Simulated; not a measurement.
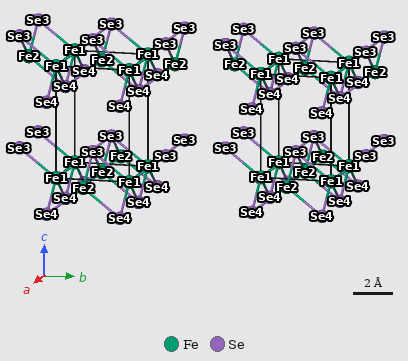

Two geometries of a crystal of FeSe (set up in P4/nmm) (coarse preliminary run), drawn at one scale. One is the start of a relaxation, the other its converged end. A ball-and-stick model of the cell of the calculation, seen slightly off an axis.

These are results of DFT r2SCAN, scalar-relativistic, plane waves, PAW, not measurements. Settings: plane-wave cutoff 500 eV; k-point mesh 6 × 6 × 4; occupations gaussian; smearing width 0.1 eV; collinear spin; cell and atoms relaxed; force threshold 0.05 eV/Å; at most 80 steps.

Q: Which of the two is the end point?

A: The left one is the relaxed one. After 3 accepted moves (4 points after the start) the energy has fallen by 53.9 meV per atom. The largest force component goes from 1.2 to 0.014 eV/Å. Pressure: 7.41 GPa at the start and −0.01 GPa at the end. The SCF was repeated once at an unchanged geometry on a basis and grid sized afresh for the cell, which shifted the energy by 2.2 meV per atom at most. The largest moves relative to the cell, 0.075 Å, are those of Se3 and Se4. Se3 goes along −c. Fe stays in place. The drawn cell changes as follows: a = b 3.774 → 3.935 Å (+4.3 %), c 5.522 → 5.972 Å (+8.1 %); the volume changes by +17.6 %. Near-neighbour distances that change, for instance: Fe1–Se3 2.389 → 2.480 Å. The space group stays P4/nmm (No. 129). The run may lie on a higher electronic state than the lowest, so the end point isn't shown to be the ground-state structure.

The r2SCAN cell relaxation behind this (4 atoms in its input) took 4.5 min on one thread (processor not recorded). The program was a development build.
